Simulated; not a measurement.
# What a change does: single-point calculation on AlNi3

System: AlNi3 (Pm-3m, 4 atoms in the cell).
Method of the first run: DFT PBEsol, scalar-relativistic, plane waves, PAW, spin-polarised.

The structure derives from a Materials Project entry. Text and figures count atoms from 1; the logs count them from 0 in places.

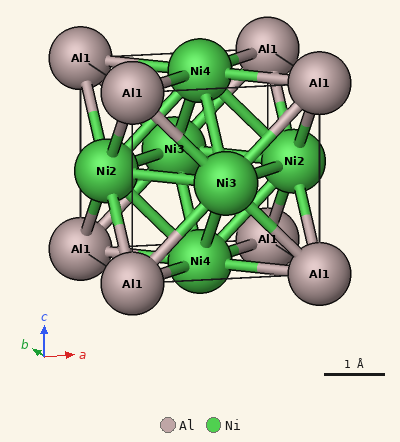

The structure as given in the input (ball-and-stick view of the cell of the calculation, seen slightly off an axis; atoms are numbered from 1 in the order of the input). Near neighbours in the crystal (not all of them lie inside the picture): Al has 12 Ni at 2.29 Å; Ni has 4 Al at 2.29 Å and 8 Ni at 2.29 Å.

**The input, the first run**
```yaml
crystal:
  lattice:
    - [3.2375598979, 0.0, 0.0]
    - [0.0, 3.2375598979, 0.0]
    - [0.0, 0.0, 3.2375598979]
  atoms:
    - { symbol: Al, position: [0.0, 0.0, 0.0] }
    - { symbol: Ni, position: [0.0, 0.5, 0.5], spin: 0.28 }
    - { symbol: Ni, position: [0.5, 0.0, 0.5], spin: 0.28 }
    - { symbol: Ni, position: [0.5, 0.5, 0.0], spin: 0.28 }
basis:
  ecutwfc: 420
kpoints:
  mp_grid: { grid: [14, 14, 14] }
hamiltonian:
  xc: pbesol
scf:
  occupations: { method: gaussian, width: 0.15 }
output:
  forces: true
  stress: true
  eigenvalues: true
  populations: true
magnetization:
  spin_polarized: true
```

Command:
```bash
dft run input.yaml --threads 2 --pin off --max-ram 5120MiB --backend cpu --events-out ev --progress --plain --runs-dir out
```

Hardware: 2 threads of Intel Xeon (Granite Rapids), 192 GiB of memory available, shared host.

**Output, shortened to warnings, some set-up lines, iterations and results (the first run)**
```
WARN: the starting moments were not kept: the SCF closed with an absolute magnetisation of 2.1e-5 μB, where they sum to 0.84 μB in size (3 sites). That is at most 0.1 of that sum. Measured as dr2_m measures the in/out step, that magnetisation stands 4.0e-10 eV from none, at or under the dr2_threshold of 1.0e-7 eV: it is no larger than a step whose dr2_m would equal this threshold. The system may …
Basis set: ecut = 420 eV, 691 PW (Γ), exchange–correlation on 48×48×48 points (8 copies of the dense FFT grid, shifted against one another)
Symmetry: 48 space group operations
k-points: 120 of 2744
Initial density: superposition of atomic densities (chi_scale 0.1, normalization cell)
[...]
SCF iter   1: F=—  HF=-17935.847278 eV  |F-HF|=—  |Δ(HF+E_count)|=         —  Δρ=1.27e-1 (↑1.27e-1 ↓7.63e-2)  dr2=7.76e0  dr2_m=2.72e-1  M=0.152 μB ∫|m|=0.204 μB  β_m=0.30  …
SCF iter   2: F=—  HF=-17933.488368 eV  |F-HF|=—  |Δ(HF+E_count)|=    2.36e0  Δρ=3.20e-2 (↑2.47e-2 ↓3.20e-2)  dr2=2.34e-1  dr2_m=1.02e-1  M=0.205 μB ∫|m|=0.250 μB  β_m=0.31  …
SCF iter   3: F=—  HF=-17935.448037 eV  |F-HF|=—  |Δ(HF+E_count)|=    1.96e0  Δρ=2.88e-2 (↑1.41e-2 ↓2.88e-2)  dr2=2.77e-1  dr2_m=4.55e-2  M=0.219 μB ∫|m|=0.256 μB  β_m=0.62  …
SCF iter   4: F=—  HF=-17938.752141 eV  |F-HF|=—  |Δ(HF+E_count)|=    3.30e0  Δρ=3.48e-2 (↑2.50e-2 ↓3.48e-2)  dr2=9.13e-1  dr2_m=8.58e-3  M=0.171 μB ∫|m|=0.204 μB  β_m=0.41  …
SCF iter   5: F=—  HF=-17939.109451 eV  |F-HF|=—  |Δ(HF+E_count)|=   3.57e-1  Δρ=1.82e-2 (↑1.82e-2 ↓1.14e-2)  dr2=1.38e-1  dr2_m=4.82e-3  M=0.097 μB ∫|m|=0.119 μB  β_m=0.69  …
[... 26 lines ...]
SCF iter  16: F=—  HF=-17939.119767 eV  |F-HF|=—  |Δ(HF+E_count)|=   3.10e-5  Δρ=1.64e-4 (↑1.64e-4 ↓9.32e-5)  dr2=1.27e-6  dr2_m=5.05e-6  M=0.019 μB ∫|m|=0.022 μB  β_m=0.99  …
SCF iter  17: F=—  HF=-17939.119774 eV  |F-HF|=—  |Δ(HF+E_count)|=   6.23e-6  Δρ=4.26e-5 (↑4.26e-5 ↓1.28e-5)  dr2=2.32e-7  dr2_m=2.24e-7  M=0.004 μB ∫|m|=0.005 μB  β_m=1.00  …
SCF iter  18: F=-17939.119774 eV  HF=-17939.119774 eV  |F-HF|=1.70e-9  |Δ(HF+E_count)|=   2.56e-7  Δρ=1.48e-6 (↑1.16e-6 ↓1.48e-6)  dr2=2.14e-9  dr2_m=1.33e-10  M=-0.000 μB …
SCF iter  19: F=-17939.119774 eV  HF=-17939.119774 eV  |F-HF|=2.11e-10  |Δ(HF+E_count)|=  7.02e-10  Δρ=5.34e-7 (↑5.34e-7 ↓5.09e-7)  dr2=2.93e-10  dr2_m=2.40e-12  M=0.000 μB …
SCF 2 converged in 19 iterations: F = -17939.119774 eV  dr2 = 2.93e-10
WARN: the starting moments were not kept: the SCF closed with an absolute magnetisation of 2.1e-5 μB, where they sum to 0.84 μB in size (3 sites). That is at most 0.1 of that sum. Measured as dr2_m measures the in/out step, that magnetisation stands 4.0e-10 eV from none, at or under the …
SCF converged after 15 iterations
Magnetization: -0.0000 μB (28.5000 up, 28.5000 down)
Absolute magnetization: 0.0000 μB (∫|ρ↑−ρ↓|, with the PAW one-centre terms)
Spin contamination: 0.0000 ħ² per cell (⟨S²⟩ above its minimum at these occupations)
Per-site moments (μB) at R_I (Å): [(3.460590077109204e-7, 0.9443364802998705), (-6.533189377563443e-6, 0.9443364802998705), (-6.533189377438442e-6, 0.9443364802998705), (-6.533189377492324e-6, 0.9443364802998705)]
Free energy (F): -17939.119774 eV
Harris-Foulkes:  -17939.119774 eV  (|F-HF|=0.00e0)
Internal energy: -17939.076312 eV  (E = F + TS)
E sigma→0 (E₀):  -17939.098043 eV
Entropy (-TS):   -0.043462 eV (-10.866 meV/atom)
Fermi energy:    22.160313 eV
--- Per-component energies (eV) ---
  E_band       = -611.918855
  E_kinetic    = 906.254996
  E_local      = -10691.462296  (includes V_loc(G=0)·N_el)
  E_nonlocal   = 1918.554072
  E_hartree    = 4599.988346
  E_xc         = -307.480713
[...]
```

The second run used a changed input.

**The two runs side by side**

```csv
quantity,the first run,the second run
outcome,converged,converged
free energy per atom (eV),−4484.7799,−4485.0715
"energy per atom, smearing taken to zero (eV)",−4484.7745,−4485.0658
gap on the mesh (eV),0.00,0.00
net moment of the cell (μB),0.00,0.00
absolute moment of the cell (μB),0.00,0.00
pressure (GPa),89.78,50.09
volume per atom (Å³),8.48,9.22
largest force (eV/Å),0.000,0.000
irreducible k-points,120,288
plane waves at Γ,691,715
wall time (shared host),15 s,44 s
```

What was changed in the input?

The change (lines with − go, lines with + come):
```diff
-    - [0.0, 0.0, 3.2375598979]
+    - [0.0, 0.0, 3.5190868455]
```

With the same functional and potentials, the second run lies 291.6 meV per atom lower. The pressure goes from 89.78 to 50.09 GPa. The volume per atom goes from 8.48 to 9.22 Å³. The irreducible k-points go from 120 to 288. The plane waves at Γ go from 691 to 715. On the same kind of shared host the second run took about 2.9 times as long.

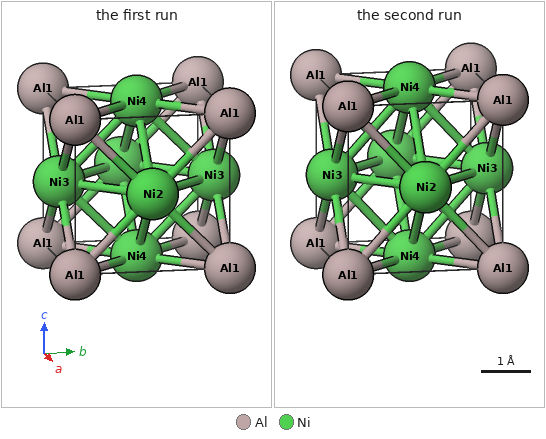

The two input geometries at one scale (ball-and-stick view of the cell of the calculation, seen slightly off an axis). The atoms keep their places relative to the cell (all moves are under 0.005 Å). Cell: a = b stay at 3.238 Å, c 3.238 → 3.519 Å (+8.7 %). Volume +8.7 %. Among the contacts that change: Ni2–Ni4 2.289 → 2.391 Å, Al1–Ni2 2.289 → 2.391 Å.

**Output, shortened to warnings, some set-up lines, iterations and results (the second run)**
```
WARN: the starting moments were not kept: the SCF closed with an absolute magnetisation of 3.9e-5 μB, where they sum to 0.84 μB in size (3 sites). That is at most 0.1 of that sum. Measured as dr2_m measures the in/out step, that magnetisation stands 1.3e-9 eV from none, at or under the dr2_threshold of 1.0e-7 eV: it is no larger than a step whose dr2_m would equal this threshold. The system may …
Basis set: ecut = 420 eV, 715 PW (Γ), exchange–correlation on 48×48×48 points (8 copies of the dense FFT grid, shifted against one another)
Symmetry: 16 space group operations
k-points: 288 of 2744
Initial density: superposition of atomic densities (chi_scale 0.1, normalization cell)
[...]
SCF iter   1: F=—  HF=-17937.392266 eV  |F-HF|=—  |Δ(HF+E_count)|=         —  Δρ=1.03e-1 (↑1.03e-1 ↓6.61e-2)  dr2=5.83e0  dr2_m=1.66e-1  M=0.267 μB ∫|m|=0.331 μB  β_m=0.30  …
SCF iter   2: F=—  HF=-17935.463888 eV  |F-HF|=—  |Δ(HF+E_count)|=    1.93e0  Δρ=2.62e-2 (↑1.72e-2 ↓2.62e-2)  dr2=2.57e-1  dr2_m=2.65e-2  M=0.406 μB ∫|m|=0.463 μB  β_m=0.30  …
SCF iter   3: F=—  HF=-17937.080220 eV  |F-HF|=—  |Δ(HF+E_count)|=    1.62e0  Δρ=2.34e-2 (↑1.38e-2 ↓2.34e-2)  dr2=3.02e-1  dr2_m=1.51e-2  M=0.399 μB ∫|m|=0.458 μB  β_m=0.65  …
SCF iter   4: F=—  HF=-17940.019643 eV  |F-HF|=—  |Δ(HF+E_count)|=    2.94e0  Δρ=3.32e-2 (↑2.17e-2 ↓3.32e-2)  dr2=8.71e-1  dr2_m=1.29e-2  M=0.284 μB ∫|m|=0.342 μB  β_m=0.37  …
SCF iter   5: F=—  HF=-17940.114609 eV  |F-HF|=—  |Δ(HF+E_count)|=   9.50e-2  Δρ=1.33e-2 (↑1.33e-2 ↓1.29e-2)  dr2=1.68e-1  dr2_m=3.15e-3  M=0.230 μB ∫|m|=0.272 μB  β_m=0.56  …
[... 34 lines ...]
SCF iter  20: F=—  HF=-17940.286199 eV  |F-HF|=—  |Δ(HF+E_count)|=   2.45e-6  Δρ=5.54e-5 (↑4.79e-5 ↓5.54e-5)  dr2=1.33e-6  dr2_m=4.31e-7  M=0.010 μB ∫|m|=0.012 μB  β_m=0.79  …
SCF iter  21: F=-17940.286199 eV  HF=-17940.286199 eV  |F-HF|=2.43e-8  |Δ(HF+E_count)|=   6.45e-7  Δρ=1.31e-5 (↑1.31e-5 ↓4.90e-6)  dr2=3.58e-8  dr2_m=1.92e-8  M=-0.002 μB …
SCF iter  22: F=-17940.286199 eV  HF=-17940.286199 eV  |F-HF|=1.87e-8  |Δ(HF+E_count)|=   3.79e-8  Δρ=4.61e-6 (↑3.11e-6 ↓4.61e-6)  dr2=1.78e-8  dr2_m=2.52e-10  M=-0.000 μB …
SCF iter  23: F=-17940.286199 eV  HF=-17940.286199 eV  |F-HF|=2.99e-9  |Δ(HF+E_count)|=   1.66e-9  Δρ=1.92e-6 (↑1.92e-6 ↓1.69e-6)  dr2=3.14e-9  dr2_m=2.33e-11  M=0.000 μB …
SCF 2 converged in 23 iterations: F = -17940.286199 eV  dr2 = 3.14e-9
WARN: the starting moments were not kept: the SCF closed with an absolute magnetisation of 3.9e-5 μB, where they sum to 0.84 μB in size (3 sites). That is at most 0.1 of that sum. Measured as dr2_m measures the in/out step, that magnetisation stands 1.3e-9 eV from none, at or under the …
SCF converged after 19 iterations
Magnetization: 0.0000 μB (28.5000 up, 28.5000 down)
Absolute magnetization: 0.0000 μB (∫|ρ↑−ρ↓|, with the PAW one-centre terms)
Spin contamination: 0.0000 ħ² per cell (⟨S²⟩ above its minimum at these occupations)
Per-site moments (μB) at R_I (Å): [(-5.761898520211042e-7, 0.9443364802998705), (1.1805045361535794e-5, 0.9443364802998705), (1.1805045361105266e-5, 0.9443364802998705), (1.2272534873489928e-5, 0.9443364802998705)]
Free energy (F): -17940.286199 eV
Harris-Foulkes:  -17940.286199 eV  (|F-HF|=4.00e-11)
Internal energy: -17940.240237 eV  (E = F + TS)
E sigma→0 (E₀):  -17940.263218 eV
Entropy (-TS):   -0.045963 eV (-11.491 meV/atom)
Fermi energy:    20.071532 eV
--- Per-component energies (eV) ---
  E_band       = -715.488333
  E_kinetic    = 896.730092
  E_local      = -11093.337671  (includes V_loc(G=0)·N_el)
  E_nonlocal   = 1918.462855
  E_hartree    = 4752.735076
  E_xc         = -303.571319
[...]
```

For both runs: Warnings: starting moments were lost or changed. For the first run: The cell is under a pressure of 90 GPa at this level, so it is not at its volume of zero pressure. For the second run: The cell is under a pressure of 50 GPa at this level, so it is not at its volume of zero pressure.
